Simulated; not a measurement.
Run report: Sr2CuO3 (charge +6), geometry relaxation (part 3 of 3)

Continued. System: Sr2CuO3 (Immm, 6 atoms in the cell, total charge +6). Method: DFT, r2SCAN, plane waves, PAW, no spin polarisation; cutoff 500 eV, 5×5×5 k-mesh, Fermi–Dirac smearing. The structure derives from an entry of the Crystallography Open Database. The run did not end well. The settings of this run were made unusual or wrong on purpose.

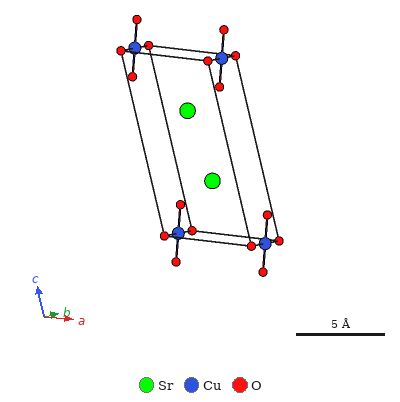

*The geometry at step 23 of the log (ball-and-stick view of the cell of the calculation, seen at an oblique angle).*

## Output, continued
```
--- Band table (eV; the first three rows and the last of 27) ---
  k-point 0: bands = ["-123.5840", "-80.1682", "-78.9692", "-78.7263", "-35.5008", "-35.5006", "-23.8150", "-22.9881", "-22.3474", "-16.7910", "-16.7903", "-16.7250", "-16.7237", "-16.7103", "-16.7055", "-10.9628", "-10.2679", "-10.0164", "-8.4108", "-8.2560", "-8.1997", "-7.2564", "-6.7277", "-5.7371", "-5.6887", "-5.6528", "-5.4708", "-5.3076", "-5.2695", "3.8454", "4.6377", "4.9027"]
  k-point 1: bands = ["-123.5840", "-80.1682", "-78.9692", "-78.7263", "-35.5008", "-35.5006", "-23.8151", "-22.9881", "-22.3474", "-16.7910", "-16.7903", "-16.7250", "-16.7237", "-16.7103", "-16.7055", "-10.9628", "-10.2679", "-10.0164", "-8.4108", "-8.2560", "-8.1997", "-7.2564", "-6.7277", "-5.7371", "-5.6887", "-5.6528", "-5.4708", "-5.3076", "-5.2695", "3.8881", "4.4569", "5.0518"]
  k-point 2: bands = ["-123.5840", "-80.1682", "-78.9692", "-78.7263", "-35.5008", "-35.5006", "-23.8151", "-22.9881", "-22.3474", "-16.7910", "-16.7903", "-16.7250", "-16.7237", "-16.7103", "-16.7055", "-10.9628", "-10.2679", "-10.0164", "-8.4108", "-8.2560", "-8.1997", "-7.2564", "-6.7277", "-5.7371", "-5.6887", "-5.6528", "-5.4708", "-5.3076", "-5.2695", "4.0127", "4.2125", "5.1877"]
  k-point 26: bands = ["-123.5840", "-80.1682", "-78.9693", "-78.7263", "-35.4954", "-35.4954", "-23.7148", "-22.9784", "-22.3709", "-16.8786", "-16.8785", "-16.7253", "-16.7252", "-16.6995", "-16.6991", "-11.0541", "-10.4399", "-10.0163", "-9.8097", "-8.6011", "-7.3285", "-7.1449", "-6.5651", "-6.4423", "-5.9752", "-5.5874", "-5.2731", "-4.9445", "-3.6378", "5.8736", "6.1517", "6.2187"]
End of that report.
this run last wrote the structure of step 41 to [file]
Error: variable-cell relaxation did not converge after 41 `relax_step` rows, as none of its last 3 fresh-basis SCF(s) at a relaxed cell met both thresholds with a finite energy. The last misses `relax.cell.stress_tol`: largest allowed force component 5.44e-3 eV/Å (`relax.f_tol` 1.00e-2 eV/Å), stress off the target on the free part of the cell 3.61e-1 GPa (`relax.cell.stress_tol` 5.00e-2 GPa), F+E_penalty+E_count -15436.94618397 eV. The closest is row 41, whose structure comes with this error. Larger ratio of force or stress to its threshold at each such SCF whose figures are numbers: 182.741, 31.870, 7.215. The dense FFT grid had 27×30×54 points at the cell where the steps before the first such SCF started and, at each such SCF in turn, 36×36×72, 40×32×81, 40×32×96, so 3 of them had another grid than the one listed just before. After the last such SCF `relax.max_steps` ran out. If the threshold ratios fall while the rows' cell is stable, continue in a new run from this error's structure with a larger `relax.max_steps`. Ratios that fall only as the cell collapses won't converge, and for ratios that don't fall see `relax.cell`. Where this run's directory can be resumed (`checkpoint.write`), a resume goes on for up to `relax.max_steps` more
  cell:  # Å, volume = 260.7104 Å³
    - [-2.837831061214589e-32, -1.329180497038391e-33, 5.0001612595527645]
    - [-1.6375189028209307e-7, -4.157595648205286, 1.309694468079725e-33]
    - [12.540997944347101, 2.078797330160403, -2.5000806297763822]
  atoms:
    - { symbol: Sr, position: [0.3342179674003156, 0.8342179674003158, 0.6684359348006312] }
    - { symbol: Sr, position: [0.6657820325996839, 0.16578203259968408, 0.33156406519936815] }
    - { symbol: Cu, position: [2.9607027510926484e-19, 0.5, 5.921405502185351e-19] }
    - { symbol: O, position: [0.06532030837467691, 0.5653203083746767, 0.13064061674935382] }
    - { symbol: O, position: [0.934679691625323, 0.434679691625323, 0.8693593832506461] }
    - { symbol: O, position: [2.960713787645582e-19, 2.96071342044094e-19, 5.921427575291156e-19] }
```

## Trajectory as extended XYZ (Å, eV, eV/Å), 14 of the 41 frames kept, from step=1 to step=41
```
6
Lattice="0.0000 0.0000 3.4869 0.0000 -3.9141 0.0000 6.3474 1.9570 -1.7434" Properties=species:S:1:pos:R:3:forces:R:3 step=1 energy=-15494.52157 pressure_GPa=62.56
Sr    4.4736   -1.9570    0.0000   -1.5274   0.0000   0.0000
Sr    1.8738    0.0000    1.7434    1.5274   0.0000   0.0000
Cu    0.0000   -1.9570    0.0000    0.0000   0.0000   0.0000
O     1.9550   -1.9570    0.0000   -3.1974   0.0000   0.0000
O     4.3924    0.0000    1.7434    3.1974   0.0000   0.0000
O     0.0000    0.0000    0.0000    0.0000   0.0000   0.0000
6
Lattice="0.0000 0.0000 3.9989 0.0000 -4.2695 0.0000 6.9111 2.1347 -1.9994" Properties=species:S:1:pos:R:3:forces:R:3 step=4 energy=-15474.52403 pressure_GPa=21.84
Sr    4.7426   -2.1347    0.0000   -0.5712   0.0000   0.0000
Sr    2.1685    0.0000    1.9994    0.5712   0.0000   0.0000
Cu    0.0000   -2.1347    0.0000    0.0000   0.0000   0.0000
O     1.7624   -2.1347    0.0000   -2.6552   0.0000   0.0000
O     5.1486    0.0000    1.9994    2.6552   0.0000   0.0000
O     0.0000    0.0000    0.0000    0.0000   0.0000   0.0000
6
Lattice="0.0000 0.0000 4.4814 0.0000 -4.5897 0.0000 7.7179 2.2948 -2.2407" Properties=species:S:1:pos:R:3:forces:R:3 step=7 energy=-15457.35645 pressure_GPa=5.11
Sr    5.2131   -2.2948    0.0000   -0.0757   0.0000   0.0000
Sr    2.5048    0.0000    2.2407    0.0757   0.0000   0.0000
Cu    0.0000   -2.2948    0.0000    0.0000   0.0000   0.0000
O     1.6256   -2.2948    0.0000    0.0563   0.0000   0.0000
O     6.0923    0.0000    2.2407   -0.0563   0.0000   0.0000
O     0.0000    0.0000    0.0000    0.0000   0.0000   0.0000
6
Lattice="0.0000 0.0000 4.5570 0.0000 -4.4814 0.0000 8.3037 2.2407 -2.2785" Properties=species:S:1:pos:R:3:forces:R:3 step=10 energy=-15453.72774 pressure_GPa=0.19
Sr    5.5831   -2.2407    0.0000    0.0425   0.0000   0.0000
Sr    2.7206    0.0000    2.2785   -0.0425   0.0000   0.0000
Cu    0.0000   -2.2407    0.0000    0.0000   0.0000   0.0000
O     1.6358   -2.2407    0.0000    0.0148   0.0000   0.0000
O     6.6679    0.0000    2.2785   -0.0148   0.0000   0.0000
O     0.0000    0.0000    0.0000    0.0000   0.0000   0.0000
6
Lattice="0.0000 0.0000 4.5663 0.0000 -4.4717 0.0000 8.3177 2.2359 -2.2832" Properties=species:S:1:pos:R:3:forces:R:3 step=13 energy=-15454.74962 pressure_GPa=6.99
Sr    5.5993   -2.2359    0.0000    0.0108   0.0000   0.0000
Sr    2.7184    0.0000    2.2832   -0.0108   0.0000   0.0000
Cu    0.0000   -2.2359    0.0000    0.0000   0.0000   0.0000
O     1.6370   -2.2359    0.0000   -0.2563   0.0000   0.0000
O     6.6807    0.0000    2.2832    0.2563   0.0000   0.0000
O     0.0000    0.0000    0.0000    0.0000   0.0000   0.0000
6
Lattice="0.0000 0.0000 5.0719 0.0000 -4.5511 0.0000 9.2442 2.2756 -2.5360" Properties=species:S:1:pos:R:3:forces:R:3 step=16 energy=-15444.41826 pressure_GPa=2.19
Sr    6.2153   -2.2756    0.0000    0.0194   0.0000   0.0000
Sr    3.0290    0.0000    2.5360   -0.0194   0.0000   0.0000
Cu    0.0000   -2.2756    0.0000    0.0000   0.0000   0.0000
O     1.6321   -2.2756    0.0000   -0.0832   0.0000   0.0000
O     7.6122    0.0000    2.5360    0.0832   0.0000   0.0000
O     0.0000    0.0000    0.0000    0.0000   0.0000   0.0000
6
Lattice="0.0000 0.0000 5.4869 0.0000 -4.3442 0.0000 10.1792 2.1721 -2.7435" Properties=species:S:1:pos:R:3:forces:R:3 step=19 energy=-15439.27335 pressure_GPa=-0.25
Sr    6.9184   -2.1721    0.0000   -0.4324   0.0000   0.0000
Sr    3.2608    0.0000    2.7435    0.4324   0.0000   0.0000
Cu    0.0000   -2.1721    0.0000    0.0000   0.0000   0.0000
O     1.6434   -2.1721    0.0000   -0.1986   0.0000   0.0000
O     8.5359    0.0000    2.7435    0.1986   0.0000   0.0000
O     0.0000    0.0000    0.0000    0.0000   0.0000   0.0000
6
Lattice="0.0000 0.0000 5.3538 0.0000 -4.2464 0.0000 10.4978 2.1232 -2.6769" Properties=species:S:1:pos:R:3:forces:R:3 step=23 energy=-15439.99900 pressure_GPa=-0.12 accepted=F
Sr    7.0420   -2.1232    0.0000    0.0278   0.0000   0.0000
Sr    3.4558    0.0000    2.6769   -0.0278   0.0000   0.0000
Cu    0.0000   -2.1232    0.0000    0.0000   0.0000   0.0000
O     1.6434   -2.1232    0.0000   -0.1856   0.0000   0.0000
O     8.8544    0.0000    2.6769    0.1856   0.0000   0.0000
O     0.0000    0.0000    0.0000    0.0000   0.0000   0.0000
6
Lattice="0.0000 0.0000 5.3785 0.0000 -4.2525 0.0000 10.4647 2.1262 -2.6893" Properties=species:S:1:pos:R:3:forces:R:3 step=26 energy=-15440.05473 pressure_GPa=0.88
Sr    7.0249   -2.1262    0.0000    0.0004   0.0000   0.0000
Sr    3.4398    0.0000    2.6893   -0.0004   0.0000   0.0000
Cu    0.0000   -2.1262    0.0000    0.0000   0.0000   0.0000
O     1.6368   -2.1262    0.0000   -0.0151   0.0000   0.0000
O     8.8279    0.0000    2.6893    0.0151   0.0000   0.0000
O     0.0000    0.0000    0.0000    0.0000   0.0000   0.0000
6
Lattice="0.0000 0.0000 5.4880 0.0000 -4.2191 0.0000 11.2217 2.1096 -2.7440" Properties=species:S:1:pos:R:3:forces:R:3 step=29 energy=-15436.76770 pressure_GPa=0.11 accepted=F
Sr    7.3505   -2.1096    0.0000    0.9731   0.0000   0.0000
Sr    3.8712    0.0000    2.7440   -0.9731   0.0000   0.0000
Cu    0.0000   -2.1096    0.0000    0.0000   0.0000   0.0000
O     1.6392   -2.1096    0.0000   -0.1020   0.0000   0.0000
O     9.5825    0.0000    2.7440    0.1020   0.0000   0.0000
O     0.0000    0.0000    0.0000    0.0000   0.0000   0.0000
6
Lattice="0.0000 0.0000 5.4216 0.0000 -4.2080 0.0000 11.4473 2.1040 -2.7108" Properties=species:S:1:pos:R:3:forces:R:3 step=32 energy=-15436.76610 pressure_GPa=0.29
Sr    7.6704   -2.1040    0.0000   -0.0110   0.0000   0.0000
Sr    3.7769    0.0000    2.7108    0.0110   0.0000   0.0000
Cu    0.0000   -2.1040    0.0000    0.0000   0.0000   0.0000
O     1.6278   -2.1040    0.0000    0.3003   0.0000   0.0000
O     9.8195    0.0000    2.7108   -0.3003   0.0000   0.0000
O     0.0000    0.0000    0.0000    0.0000   0.0000   0.0000
6
Lattice="0.0000 0.0000 5.0894 0.0000 -4.1693 0.0000 12.3880 2.0846 -2.5447" Properties=species:S:1:pos:R:3:forces:R:3 step=35 energy=-15436.60490 pressure_GPa=-0.03
Sr    8.2782   -2.0846    0.0000    0.0320   0.0000   0.0000
Sr    4.1098    0.0000    2.5447   -0.0320   0.0000   0.0000
Cu    0.0000   -2.0846    0.0000    0.0000   0.0000   0.0000
O     1.6375   -2.0846    0.0000    0.0213   0.0000   0.0000
O    10.7505    0.0000    2.5447   -0.0213   0.0000   0.0000
O     0.0000    0.0000    0.0000    0.0000   0.0000   0.0000
6
Lattice="0.0000 0.0000 4.9880 0.0000 -4.1584 0.0000 12.5575 2.0792 -2.4940" Properties=species:S:1:pos:R:3:forces:R:3 step=38 energy=-15436.95346 pressure_GPa=-0.08
Sr    8.3911   -2.0792    0.0000    0.0194   0.0000   0.0000
Sr    4.1664    0.0000    2.4940   -0.0194   0.0000   0.0000
Cu    0.0000   -2.0792    0.0000    0.0000   0.0000   0.0000
O     1.6423   -2.0792    0.0000   -0.1132   0.0000   0.0000
O    10.9152    0.0000    2.4940    0.1132   0.0000   0.0000
O     0.0000    0.0000    0.0000    0.0000   0.0000   0.0000
6
Lattice="0.0000 0.0000 5.0002 0.0000 -4.1576 0.0000 12.5410 2.0788 -2.5001" Properties=species:S:1:pos:R:3:forces:R:3 step=41 energy=-15436.94618 pressure_GPa=0.14
Sr    8.3829   -2.0788    0.0000    0.0024   0.0000   0.0000
Sr    4.1581    0.0000    2.5001   -0.0024   0.0000   0.0000
Cu    0.0000   -2.0788    0.0000    0.0000   0.0000   0.0000
O     1.6384   -2.0788    0.0000    0.0054   0.0000   0.0000
O    10.9026    0.0000    2.5001   -0.0054   0.0000   0.0000
O     0.0000    0.0000    0.0000    0.0000   0.0000   0.0000
```

This output came from the following input.

## Input file
```yaml
crystal:
  lattice:
    - [0.0, 0.0, 3.486868]
    - [0.0, -3.914097, 0.0]
    - [6.347401, 1.957048, -1.743434]
  atoms:
    - { symbol: Sr, position: [0.3524, 0.8524, 0.7048] }
    - { symbol: Sr, position: [0.6476, 0.1476, 0.2952] }
    - { symbol: Cu, position: [0.0, 0.5, 0.0] }
    - { symbol: O, position: [0.154, 0.654, 0.308] }
    - { symbol: O, position: [0.846, 0.346, 0.692] }
    - { symbol: O, position: [0.0, 0.0, 0.0] }
  symmetry: { tolerance: 0.0003 }
kpoints:
  mp_grid: { grid: [5, 5, 5], shift: [0, 0, 0] }
magnetization:
  spin_polarized: false
scf:
  occupations: { method: fermi_dirac }
  max_iter: 75
hamiltonian:
  pseudopotentials: { kind: paw }
  xc: r2scan
basis:
  ecutwfc: 500
output:
  forces: true
  stress: true
  eigenvalues: true
relax:
  max_steps: 40
  cell: {}
total_charge: 6
```

Launched with:
```bash
dft run input.yaml --threads 1 --pin off --max-ram 2560MiB --backend cpu --events-out ev --progress --plain --runs-dir out
```

## What the run reported

| quantity | value |
| --- | --- |
| outcome | not converged |
| space group (tolerance 0.01 Å) | Immm (71) |
| final cell | a = 5.000 Å, b = 4.158 Å, c = 12.956 Å, α = 99.23°, β = 101.13°, γ = 90.00° |
| hardware | 1 thread of Intel Xeon (Granite Rapids), 64 GiB of memory available, shared host |
| wall time | 10 min |
| peak memory | 1.1 GiB |

The input was spoiled on purpose: a charge that the system can't hold (`total_charge`). So large a charge makes the cell unphysical, and its energy depends on the uniform background. The run did not converge: “variable-cell relaxation did not converge after 41 `relax_step` rows, as none of its last 3 fresh-basis SCF(s) at a relaxed cell met both thresholds with a finite energy …” Its last values aren't those of a finished run.
